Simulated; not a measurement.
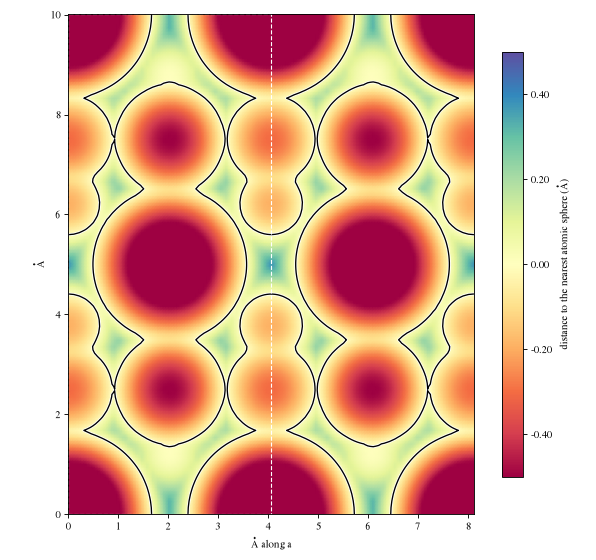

Map of the distance to the nearest atomic sphere in YSi2Rh2 (I4/mmm, No. 139), computed on the section y = 0.226 (parallel to a and c; the dashed line is one cell). The black line marks the spheres' surfaces; positive values are empty space; unlabelled circles belong to atoms above or below the section.

Atoms are hard spheres with covalent radii (Cordero): Y 1.90 Å, Si 1.11 Å, Rh 1.42 Å.

Origin of the cell: a calculation's input that goes back to an entry of the Crystallography Open Database (an earlier step may have relaxed or displaced it).

Space group I4/mmm (No. 139). a = 4.058 Å, b = 4.058 Å, c = 10.005 Å, α = 90.00°, β = 90.00°, γ = 90.00°
| atom | site | symmetry | x | y | z |
| --- | --- | --- | --- | --- | --- |
| Y | 2a | 4/mmm | 0.0000 | 0.0000 | 0.0000 |
| Si | 4e | 4mm | 0.0000 | 0.0000 | 0.3782 |
| Rh | 4d | -4m2 | 0.0000 | 0.5000 | 0.2500 |

Where is the largest hole in this section, and how large is it?

Answer. At 0.000, 0.226, 0.500 (fractional), where the distance reaches 0.41 Å; it is enclosed by 2 Si + 2 Y in a tetrahedral arrangement. It is the largest hole of the crystal.

How much of the crystal lies outside the spheres?

Answer. About 23 % of the cell's volume, and 24 % of this section's area.

What can pass through?

Answer. The largest sphere that fits anywhere has a diameter of 0.83 Å; the largest that can travel through the crystal, about 0.6 Å.

The PBE single point behind this (5 atoms in its input) took 2.5 min of wall time on one thread of Arm Neoverse V1. Launch command: `dft run input.yaml --threads 1 --pin off --max-ram 2560MiB --backend cpu --events-out ev --progress --plain --runs-dir out`. The host was shared, so the time is rough. The program was a development build.
